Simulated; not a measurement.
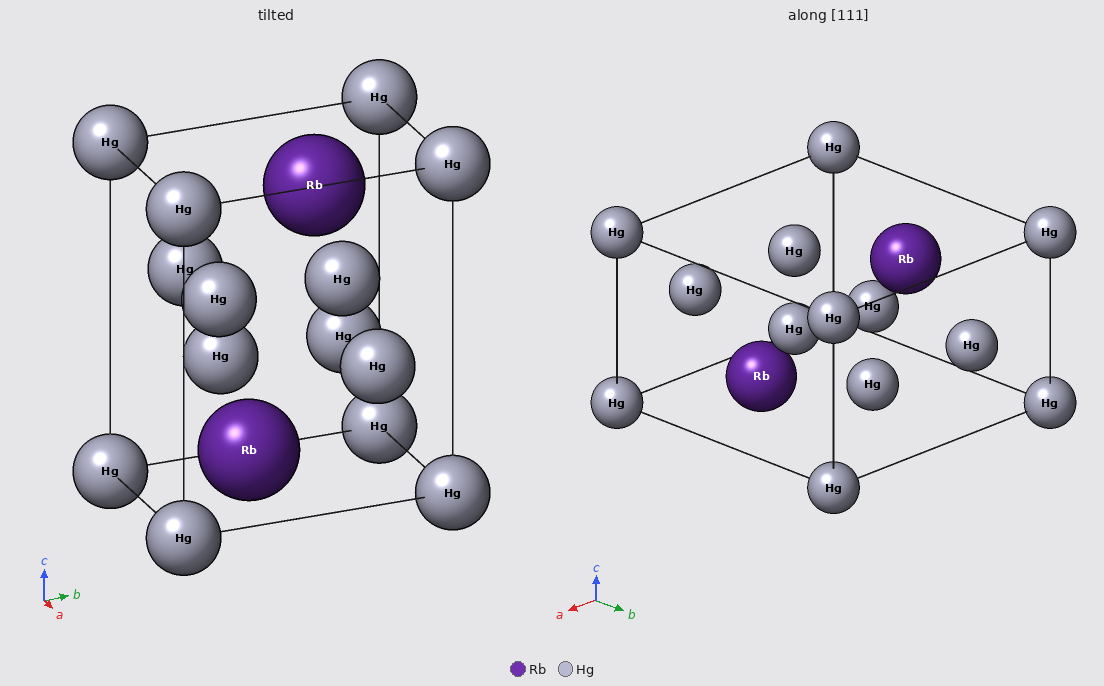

We look at a spheres-only model of the crystal slightly off an axis and along [111]. One conventional unit cell is framed, with atoms on its boundary repeated.

Its composition is Rb2Hg7. Space group: P-3m1 (No. 164). Lattice: primitive hexagonal. The cell comprises 1 formula unit: 2 Rb, 7 Hg.

The structure comes from a structure listed in the Materials Project. Earlier steps of the study may have refined or changed the cell and positions. It was run through an electronic-structure code as a DFT input.

Timing: the PBE single point behind this (9 atoms in its input) took 18 s (wall time) on one thread of Arm Neoverse V1, with a peak memory of 0.58 GiB. The host was shared, so the time is rough. The program was a development build.
